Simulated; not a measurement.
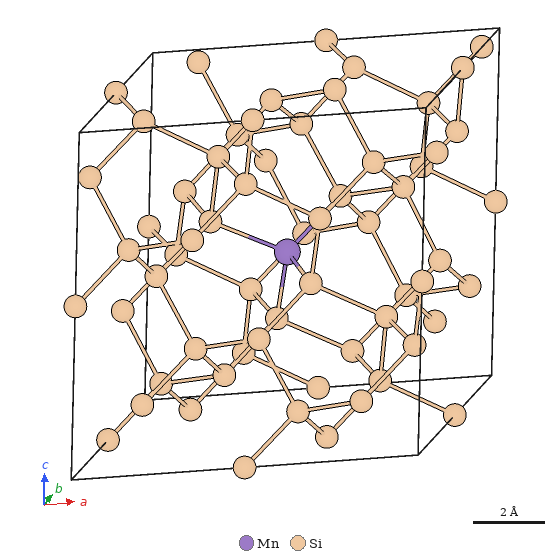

A ball-and-stick picture of a crystal structure, seen slightly off an axis. The supercell is drawn as a box. The host is Si, in a cell of 48 sites, and the cell is neutral.

Which defect is modelled here, and what are its neighbours?

Manganese on a silicon site (a substitutional impurity). It is bonded to four Si in a distorted tetrahedral arrangement at about 2.4 Å.

Method used: DFT PBE, scalar-relativistic, plane waves, PAW. It ran with a basis cut at 420 eV, a 2×2×2 mesh of k-points, Gaussian smearing of 0.02 eV, collinear spins.

Is a magnetic moment found?

Yes, a net moment of 3.0 μB per cell in this solution.

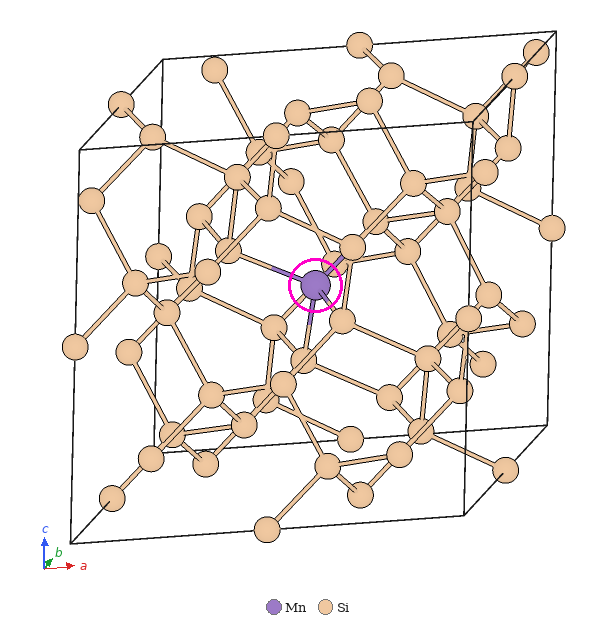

The same cell with a ring at the defect's site.

The atoms were relaxed in the host's cell with DFT PBE, scalar-relativistic, plane waves, PAW.

Timing: a run of the PBE relaxation behind this (48 atoms in its input) took 79 s of wall time on 4 threads of Arm Neoverse V2, with a peak memory of 2.9 GiB. The machine was shared, so the time is rough. The program was a development build.
